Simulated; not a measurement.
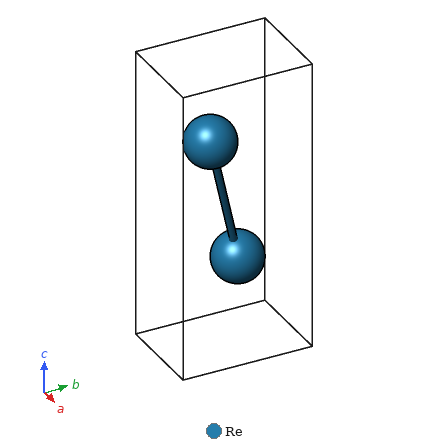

System: Re, space group P6_3/mmc (No. 194). The picture shows the conventional cell.

Structure:
```cif
data_structure
_symmetry_space_group_name_H-M 'P 1'
_symmetry_Int_Tables_number 1
_cell_length_a 2.6029
_cell_length_b 2.6029
_cell_length_c 4.1620
_cell_angle_alpha 90.000
_cell_angle_beta 90.000
_cell_angle_gamma 120.000
_cell_volume 24.42
loop_
_atom_site_label
_atom_site_type_symbol
_atom_site_fract_x
_atom_site_fract_y
_atom_site_fract_z
_atom_site_occupancy
Re1 Re 0.33333 0.66667 0.25000 1
Re2 Re 0.66667 0.33333 0.75000 1
```

Computed with an electronic-structure code: periodic Kohn-Sham DFT of a crystal at fixed atoms, scaled to the stated factor times the given cell; pressure positive in compression. Level: PBE.

- method: all-electron PAW
- relativity: scalar
- k mesh: 14×14×8
- occupations: Fermi–Dirac
- smearing width: 0.05 eV
- nucleus: Gaussian

V(given) is 12.21 Å³/atom.

Describe the result: the pressure and largest field gradient Vzz against V/V(given). The V/V(given) takes the values 0.9400, 0.9405, 0.9600, 0.9800, 0.9900, 1.0000, 1.0100, 1.0200, 1.0400, 1.0600.

The pressure falls from 169.4 GPa at V/V(given) 0.9400 to 72.0 GPa at 1.0600. The largest field gradient Vzz falls from −8.157 1e21 V/m² at V/V(given) 0.9400 to −8.591 1e21 V/m² at 1.0600.

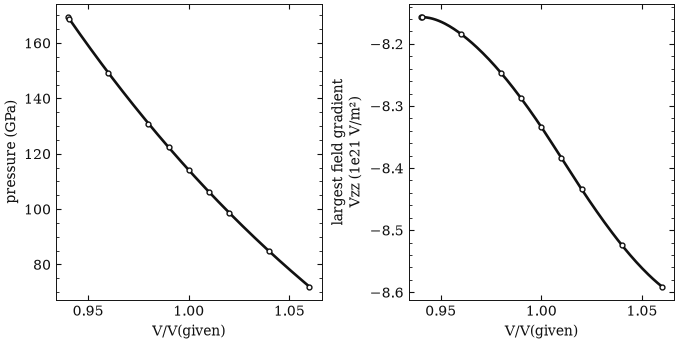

Limits of the calculation: cell far from its zero-pressure volume; field gradient without spin-orbit coupling on heavy atoms; no gap: field gradients move with the k mesh; no spin-orbit coupling on heavy atoms; the volumes run don't bracket the minimum of the energy, so any equilibrium value is extrapolated; the atomic fractions, and in a volume scan the shape, are frozen while scaling, which makes layered, chain and framework solids too stiff.

Cost: 10 timed runs behind this (inputs of 2 atoms) needed 27 to 41 s of wall time each (median 30 s), on one thread of Intel Xeon Platinum 8375C (Ice Lake). Launch command: `dft run input.yaml --threads 1 --pin off --max-ram 3072MiB --backend cpu --events-out ev --progress --plain --runs-dir out`. The hosts were shared, and the program was a development build.
